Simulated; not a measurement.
Consider Ti₁₆Ge (cell with a defect).

Input

```
crystal:
  lattice:
    - [4.3506528001, 2.5118505653, -4.5909904467]
    - [0.0, -5.0237011306, -4.5909904467]
    - [-4.3506528001, 2.5118505653, -4.5909904467]
  atoms:
    - { symbol: Ge, position: [-0.0277777778, 0.3055555556, -0.0277777778] }
    - { symbol: Ti, position: [0.0277777778, 0.0277777778, 0.6944444444] }
    - { symbol: Ti, position: [0.3611111111, 0.3611111111, 0.0277777778] }
    - { symbol: Ti, position: [0.6944444444, 0.3611111111, 0.6944444444] }
    - { symbol: Ti, position: [0.3611111111, 0.0277777778, 0.3611111111] }
    - { symbol: Ti, position: [0.0277777778, 0.6944444444, 0.0277777778] }
    - { symbol: Ti, position: [0.3611111111, 0.6944444444, 0.6944444444] }
    - { symbol: Ti, position: [0.6944444444, 0.0277777778, 0.0277777778] }
    - { symbol: Ti, position: [0.6944444444, 0.6944444444, 0.3611111111] }
    - { symbol: Ti, position: [0.9722222222, 0.9722222222, 0.3055555556] }
    - { symbol: Ti, position: [0.3055555556, 0.3055555556, 0.6388888889] }
    - { symbol: Ti, position: [0.6388888889, 0.3055555556, 0.3055555556] }
    - { symbol: Ti, position: [0.3055555556, 0.9722222222, 0.9722222222] }
    - { symbol: Ti, position: [0.9722222222, 0.6388888889, 0.6388888889] }
    - { symbol: Ti, position: [0.3055555556, 0.6388888889, 0.3055555556] }
    - { symbol: Ti, position: [0.6388888889, 0.9722222222, 0.6388888889] }
    - { symbol: Ti, position: [0.6388888889, 0.6388888889, 0.9722222222] }
basis:
  ecutwfc: 420
  xc_grid: 2
kpoints:
  mp_grid: { grid: [4, 4, 4], shift: [0.5, 0.5, 0.5] }
hamiltonian:
  xc: pbesol
scf:
  occupations: { method: gaussian, width: 0.1 }
output:
  forces: true
  stress: false
  eigenvalues: true
  write_density: true
  write_potential: true
  elf: true
  volumetric_format: npy
relax:
  adjacent_minimum: "off"
  f_tol: 0.02
  max_steps: 60
```

Launched as:

```sh
dft run input.yaml --threads 4 --pin off --max-ram 10240MiB --backend cpu --events-out ev --progress --plain --runs-dir out
```

The fields are those of the run's last geometry, not of the input's.

Computed without spin polarisation.

Theory: DFT PBEsol, scalar-relativistic, plane waves, PAW.

Q: What will maps of the valence pseudo-density and electron localisation function show?

A: Ti–Ti (2.78 Å): ρ at the midpoint is about 0.22 e/Å³; the ELF is about 0.20 at the midpoint; no shared electron pair shows on this line.
Ti–Ti (2.86 Å): the density is about 0.21 e/Å³ at the midpoint; the ELF is about 0.30 at the midpoint: no localised pair shows between them.
Ti–Ge (2.84 Å): ρ at the midpoint is about 0.22 e/Å³; the ELF is about 0.40 at the midpoint.
Ti–Ti (2.88 Å): ρ at the midpoint is about 0.2 e/Å³; the ELF is about 0.30 at the midpoint: no localised pair shows between them.
The ELF has a maximum of about 0.75 in the space between the atoms, on no atom or two-centre bond.

Q: Does the calculation make it a metal, or give it a gap?

A: It has no gap at the Fermi level at this level of theory.

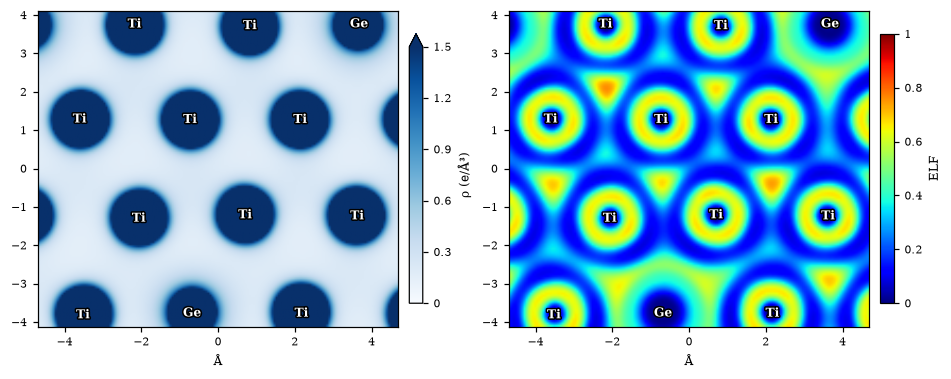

Computed valence pseudo-density and electron localisation function on the (111) plane of the calculation cell, in this order. 

Core electrons are frozen (PAW), and the valence fields are smoothed inside the atomic spheres.

Cost: the PBEsol relaxation behind this (17 atoms in its input) took 2.7 min of wall time on 4 threads of Arm Neoverse V1, with a peak memory of 1.3 GiB. The host was shared, so the time is rough. The program was a development build.
